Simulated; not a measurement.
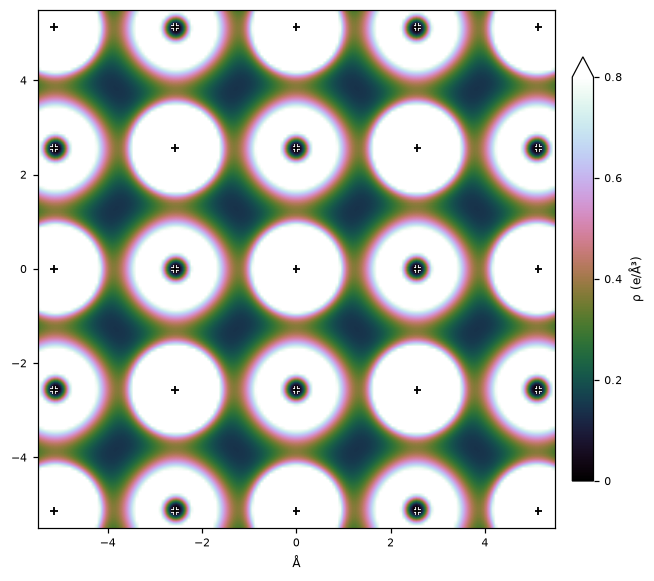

The valence pseudo-density on a plane through atoms (crosses mark nuclei in the plane).

Level of theory: DFT LDA, scalar-relativistic, plane waves, PAW.

Candidates:
A. HgTe, a = 4.44 Å, b = 4.44 Å, c = 10.07 Å, α = 90.00°, β = 90.00°, γ = 120.00°. Space group P3₁21; a cell that goes back to a database of computed crystals (as listed there, or changed since), not necessarily the ambient phase.
B. ZrS, a = 5.14 Å, b = 5.14 Å, c = 5.14 Å, α = 90.00°, β = 90.00°, γ = 90.00°. Space group Fm-3m.

Question: Which system is this?

Answer: Candidate B: ZrS on the (001) plane of the conventional cell, which holds Zr and S. Zr–S (2.57 Å): ρ is about 0.37 e/Å³ halfway.

Cost: of two timed runs behind this (LDA cell relaxation), the shorter needed 9.3 s of wall time and the longer 4.8 min, on one thread of AMD EPYC 7R43 (Zen 3) or Intel Xeon 6975P-C (Granite Rapids). Shared hosts; development build.
